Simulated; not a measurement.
# Geometry relaxation, with input and output: AlGa₂₃P₂₄ (charge −1) (part 4 of 4)

AlGa₂₃P₂₄ (defect cell, 48 atoms in the cell, total charge −1); DFT PBE, scalar-relativistic, plane waves, PAW, spin-polarised; cutoff 420 eV, 2×2×2 k-mesh, Gaussian smearing of 0.01 eV, collinear spins. The structure derives from a Materials Project entry. It belongs to a series of runs on one base structure; here: Al on a Ga site (b), charge -1, atoms relaxed at the host's cell.

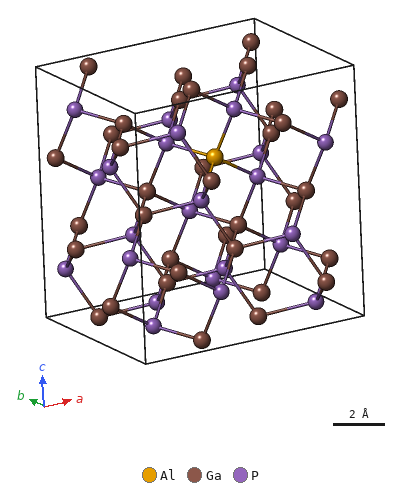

The geometry at step 3 of the log (ball-and-stick view of the cell of the calculation, seen slightly off an axis).

File populations.tsv, continued:
```
37	P	1_3P	-	1.839900	1.835432
38	P	0_3S	-	0.678904	0.673994
38	P	1_3P	-	1.881912	1.877847
39	P	0_3S	-	0.678613	0.673694
39	P	1_3P	-	1.839900	1.835432
40	P	0_3S	-	0.674487	0.674577
40	P	1_3P	-	1.837475	1.835191
41	P	0_3S	-	0.674487	0.674577
41	P	1_3P	-	1.837475	1.835191
42	P	0_3S	-	0.674487	0.674577
42	P	1_3P	-	1.837475	1.835191
43	P	0_3S	-	0.678800	0.673822
43	P	1_3P	-	1.839783	1.835360
44	P	0_3S	-	0.678904	0.673994
44	P	1_3P	-	1.881912	1.877847
45	P	0_3S	-	0.678613	0.673694
45	P	1_3P	-	1.839900	1.835432
46	P	0_3S	-	0.678800	0.673822
46	P	1_3P	-	1.839783	1.835360
47	P	0_3S	-	0.678800	0.673822
47	P	1_3P	-	1.839783	1.835360
```

Trajectory as extended XYZ (Å, eV, eV/Å), 2 of the 3 frames kept, from step=1 to step=3:
```
48
Lattice="-7.7622 0.0000 -6.3938 3.8811 6.7223 -6.3938 3.8811 -6.7223 -6.3938" Properties=species:S:1:pos:R:3:forces:R:3 step=1 energy=-105695.51412
Al    0.0000   -2.2408   -9.5952    0.0000   0.0000  -0.0492
Ga    0.0000   -2.2408   -3.1970    0.0000   0.0000  -0.0418
Ga   -1.9409    1.1194   -3.1973    0.0358   0.0214  -0.0794
Ga   -3.8818   -2.2400   -9.5911    0.0006  -0.0417  -0.0794
Ga    1.9415    1.1206   -9.5911   -0.0364   0.0203  -0.0794
Ga    1.9406    1.1205   -3.1971   -0.0375   0.0213  -0.0811
Ga   -1.9406   -5.6029   -9.5914   -0.0354   0.0214  -0.0768
Ga   -0.0001    4.4815   -9.5909    0.0003  -0.0431  -0.0811
Ga    3.8819   -2.2403   -9.5914   -0.0008  -0.0414  -0.0768
Ga    5.8217    1.1203   -9.5909    0.0372   0.0218  -0.0811
Ga   -1.9414    1.1209   -9.5914    0.0362   0.0200  -0.0768
Ga   -3.8811    4.4815   -9.5906    0.0000   0.0000  -0.0396
Ga   -1.9397   -1.1208   -6.3934    0.0083  -0.0045  -0.0584
Ga    1.9405    5.6018   -6.3937    0.0112  -0.0042  -0.0614
Ga    0.0000   -4.4805   -6.3934   -0.0002   0.0094  -0.0584
Ga   -5.8217   -1.1203   -6.3937   -0.0092  -0.0076  -0.0614
Ga    0.0002    2.2404   -6.3940   -0.0002  -0.0008  -0.0539
Ga    3.8807   -4.4815   -6.3940   -0.0006   0.0006  -0.0539
Ga    0.0002    2.2411  -12.7879    0.0008   0.0003  -0.0539
Ga    1.9414   -1.1200  -12.7879   -0.0088  -0.0025  -0.0549
Ga    1.9397   -1.1209   -6.3934   -0.0080  -0.0049  -0.0584
Ga    3.8812    2.2408   -6.3937   -0.0019   0.0118  -0.0614
Ga   -3.8812    2.2398   -6.3940    0.0023   0.0088  -0.0549
Ga   -1.9413   -1.1198  -12.7879    0.0065  -0.0064  -0.0549
P     0.0000   -2.2408   -7.2056    0.0000   0.0000   0.0039
P     3.8811    4.4815   -7.1988    0.0000   0.0000   0.0227
P     1.9400   -5.6020   -7.1989    0.0293   0.0138   0.0771
P    -3.8809   -2.2402   -7.1989   -0.0027  -0.0322   0.0771
P     1.9409    1.1199   -7.1989   -0.0266   0.0184   0.0771
P    -5.8221    1.1204   -7.1990   -0.0313   0.0164   0.0727
P     1.9409    1.1206  -13.5929   -0.0314   0.0166   0.0755
P     0.0002    4.4811   -7.1990    0.0014  -0.0353   0.0727
P     3.8807   -2.2406   -7.1991    0.0013  -0.0355   0.0755
P    -1.9403    1.1207  -13.5928    0.0299   0.0189   0.0727
P    -1.9405    1.1200   -7.1991    0.0300   0.0189   0.0755
P     0.0000   -2.2408  -13.5926    0.0000   0.0000   0.0181
P    -1.9391   -1.1211  -10.3956    0.0544  -0.0331   0.0660
P    -1.9404   -1.1210   -4.0016    0.0291  -0.0168   0.0715
P    -0.0001   -4.4800  -10.3956    0.0015   0.0636   0.0660
P     1.9399   -1.1202   -4.0016   -0.0291  -0.0168   0.0715
P     0.0002    2.2406  -10.3959    0.0009   0.0060   0.0600
P    -0.0002    2.2406   -4.0021    0.0048  -0.0038   0.0600
P    -3.8811   -4.4813  -10.3959   -0.0057  -0.0022   0.0600
P    -1.9411    5.6011  -10.3957   -0.0280  -0.0178   0.0718
P     1.9393   -1.1213  -10.3956   -0.0558  -0.0306   0.0660
P     3.8816    2.2412  -10.3954    0.0000   0.0336   0.0715
P    -3.8815    2.2416  -10.3957   -0.0015   0.0332   0.0718
P     5.8226   -1.1204  -10.3957    0.0295  -0.0153   0.0718
48
Lattice="-7.7622 0.0000 -6.3938 3.8811 6.7223 -6.3938 3.8811 -6.7223 -6.3938" Properties=species:S:1:pos:R:3:forces:R:3 step=3 energy=-105695.52205
Al    0.0000   -2.2408   -9.5972    0.0000   0.0000  -0.0011
Ga    0.0000   -2.2408   -3.1979    0.0000   0.0000  -0.0013
Ga   -1.9381    1.1222   -3.2023    0.0006   0.0007   0.0003
Ga   -3.8808   -2.2438   -9.5961    0.0003  -0.0009   0.0003
Ga    1.9377    1.1216   -9.5961   -0.0009   0.0002   0.0003
Ga    1.9375    1.1220   -3.2021   -0.0004   0.0004   0.0009
Ga   -1.9430   -5.6000   -9.5963   -0.0007   0.0005   0.0004
Ga    0.0001    4.4780   -9.5959   -0.0002  -0.0005   0.0009
Ga    3.8807   -2.2438   -9.5963   -0.0001  -0.0008   0.0004
Ga    5.8246    1.1222   -9.5959    0.0006   0.0001   0.0009
Ga   -1.9377    1.1216   -9.5963    0.0007   0.0003   0.0004
Ga   -3.8811    4.4815   -9.5927    0.0000   0.0000  -0.0023
Ga   -1.9380   -1.1216   -6.3962   -0.0003   0.0000  -0.0004
Ga    1.9419    5.6010   -6.3967   -0.0007   0.0007   0.0000
Ga   -0.0002   -4.4787   -6.3962    0.0002  -0.0002  -0.0004
Ga   -5.8231   -1.1211   -6.3967    0.0010   0.0003   0.0000
Ga    0.0005    2.2401   -6.3959    0.0001   0.0000  -0.0008
Ga    3.8803   -4.4816   -6.3959   -0.0001  -0.0001  -0.0008
Ga    0.0003    2.2415  -12.7897   -0.0001   0.0001  -0.0008
Ga    1.9398   -1.1207  -12.7916    0.0006   0.0005   0.0012
Ga    1.9382   -1.1219   -6.3962    0.0001   0.0003  -0.0004
Ga    3.8812    2.2423   -6.3967   -0.0003  -0.0010   0.0000
Ga   -3.8810    2.2415   -6.3978    0.0002  -0.0008   0.0012
Ga   -1.9399   -1.1209  -12.7916   -0.0007   0.0002   0.0012
P     0.0000   -2.2408   -7.2076    0.0000   0.0000   0.0046
P     3.8811    4.4815   -7.1983    0.0000   0.0000   0.0016
P     1.9420   -5.6008   -7.1941    0.0002  -0.0003  -0.0016
P    -3.8809   -2.2426   -7.1941   -0.0003   0.0000  -0.0016
P     1.9389    1.1211   -7.1941    0.0002   0.0003  -0.0016
P    -5.8248    1.1218   -7.1945   -0.0001   0.0001  -0.0020
P     1.9384    1.1223  -13.5882   -0.0010   0.0001  -0.0014
P     0.0004    4.4781   -7.1945    0.0000  -0.0002  -0.0020
P     3.8805   -2.2436   -7.1944    0.0004  -0.0009  -0.0014
P    -1.9378    1.1224  -13.5883    0.0002   0.0001  -0.0020
P    -1.9378    1.1213   -7.1944    0.0006   0.0008  -0.0014
P     0.0000   -2.2408  -13.5941    0.0000   0.0000   0.0043
P    -1.9345   -1.1241  -10.3921    0.0010  -0.0005  -0.0010
P    -1.9378   -1.1219   -3.9967    0.0016  -0.0005   0.0010
P     0.0002   -4.4744  -10.3921   -0.0001   0.0011  -0.0010
P     1.9379   -1.1220   -3.9967   -0.0012  -0.0011   0.0010
P     0.0002    2.2413  -10.3941    0.0002  -0.0007   0.0000
P     0.0004    2.2403   -4.0003   -0.0007   0.0002   0.0000
P    -3.8817   -4.4816  -10.3941    0.0005   0.0005   0.0000
P    -1.9430    5.6002  -10.3910   -0.0018  -0.0005   0.0015
P     1.9343   -1.1237  -10.3921   -0.0009  -0.0006  -0.0010
P     3.8811    2.2439  -10.3905   -0.0004   0.0016   0.0010
P    -3.8813    2.2437  -10.3910    0.0004   0.0018   0.0015
P     5.8243   -1.1217  -10.3910    0.0013  -0.0013   0.0015
```

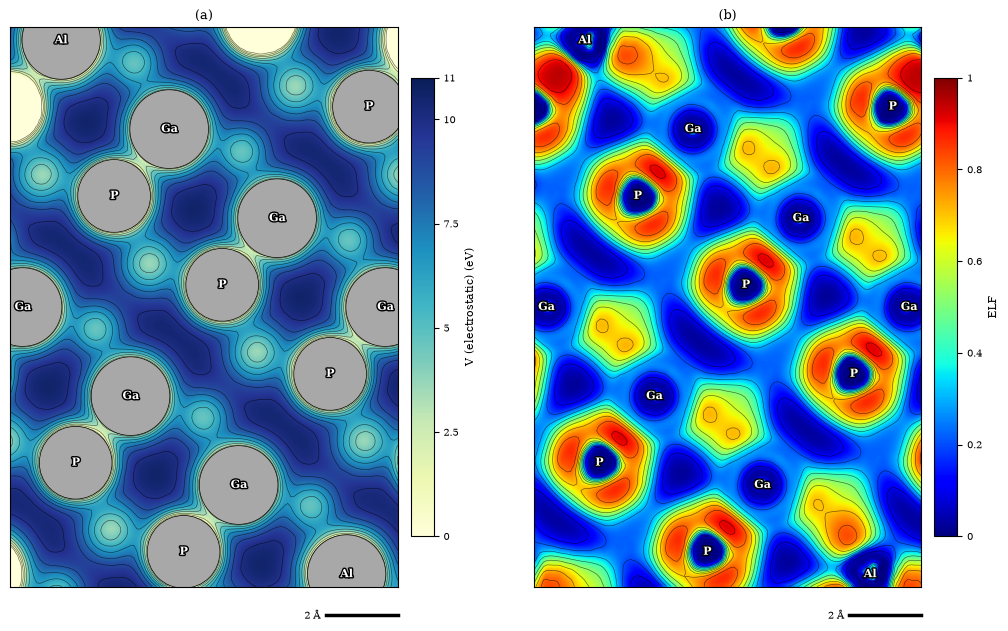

(a) electrostatic potential (local pseudopotential plus Hartree) felt by an electron; (b) electron localisation function on the (101̄) plane of the calculation cell. Grey discs, where drawn, cover atomic cores. The plane passes through Al, Ga and P nuclei. Ga–P (2.39 Å): the ELF is about 0.75 at the midpoint. The strong features right at Ga lie inside the PAW spheres (semicore, d or f shells) and say nothing about bonding. Outside the cores the potential energy rises away from the atoms and is highest about 2.2 Å from the nearest atoms; outside the discs it spans about 10 eV, and its zero is arbitrary. In a PAW calculation such maps are meaningful between the atoms, not at the nuclei.

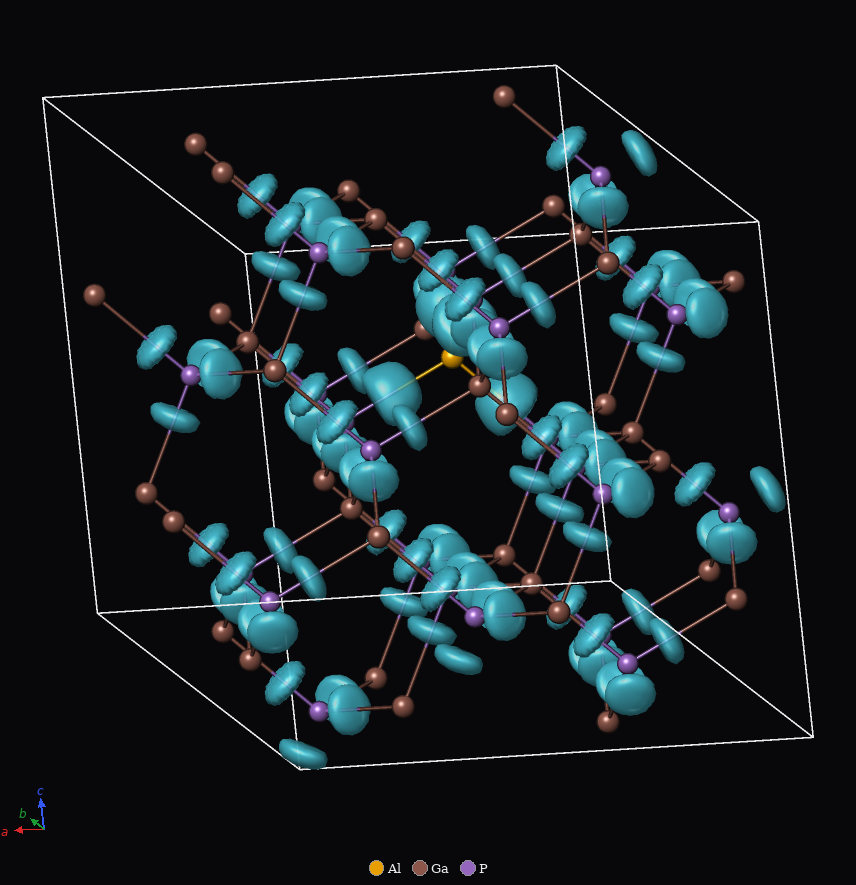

Isosurface of the electron localisation function at 0.85 (cyan), seen at an oblique angle. Only the valence region is drawn (cores and ρ < 0.01 e/Å³ removed). Sticks mark near contacts. The outline is the calculation cell. Values along the shortest contacts: Al–P (2.37 Å): the ELF peaks at about 0.95 between the atoms, as expected for localised, shared-pair bonding. Ga–P (2.37 Å): the ELF is about 0.75 at the midpoint.

Key numbers:

| quantity | value |
| --- | --- |
| outcome | converged |
| electrons treated | 423 |
| free energy | −105695.5221 eV |
| Fermi energy | 8.408 eV |
| gap on the k-point mesh | none (metallic) |
| net moment of the cell | 0.49 μB |
| integrated absolute moment | 0.53 μB |
| final volume | 1000.88 Å³ |
| largest force (length of the vector) at the end | 0.005 eV/Å |
| wall time | 4.9 min (CPU time 19 min) |
| peak memory | 4.4 GiB |

Hardware used: 4 threads of Arm Neoverse V2. The machine was shared, and the program was a development build.
